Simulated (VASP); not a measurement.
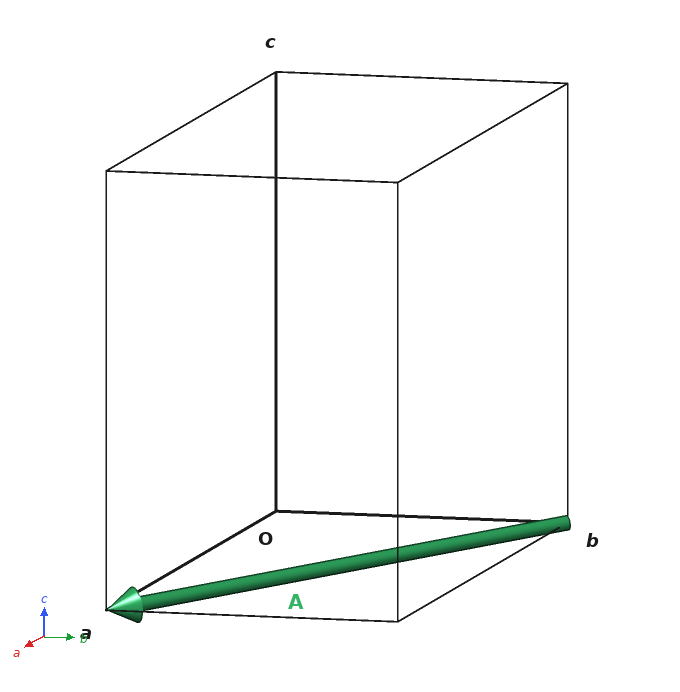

For GaP, coordinates from a relaxation with VASP Kohn-Sham DFT of a periodic cell, PW91, VASP PAW PBE potentials, recommended in VASP 6.6.1: the arrow starts at a corner of the unit cell and ends on its surface; where a tip isn't a corner, dashed lines run from it parallel to the axes. All values are computed from the atomic coordinates in the standard setting (tolerance 0.002 Å).

a = 3.880 Å, b = 3.880 Å, c = 6.396 Å, α = 90.00°, β = 90.00°, γ = 120.00°.

Question: Give [uvw] of the arrow.

Answer: Arrow A runs from (0, 1, 0) to (1, 0, 0), so [1 −1 0], in four indices [1 −1 0 0].

Question: How long is the vector ua + vb + wc?

Answer: 6.720 Å.

Question: In P6₃mc (No. 186), how many directions are equivalent to A (Laue class 6/mmm, both senses counted)?

Answer: 6.

Time and hardware: the PW91 cell relaxation behind this (4 atoms in its input) needed 2.1 min (wall time) on one MPI rank of Intel Xeon Platinum 8488C (Sapphire Rapids). Command: `mpirun -np 1 vasp_std > vasp.out`. The host was shared with other jobs.
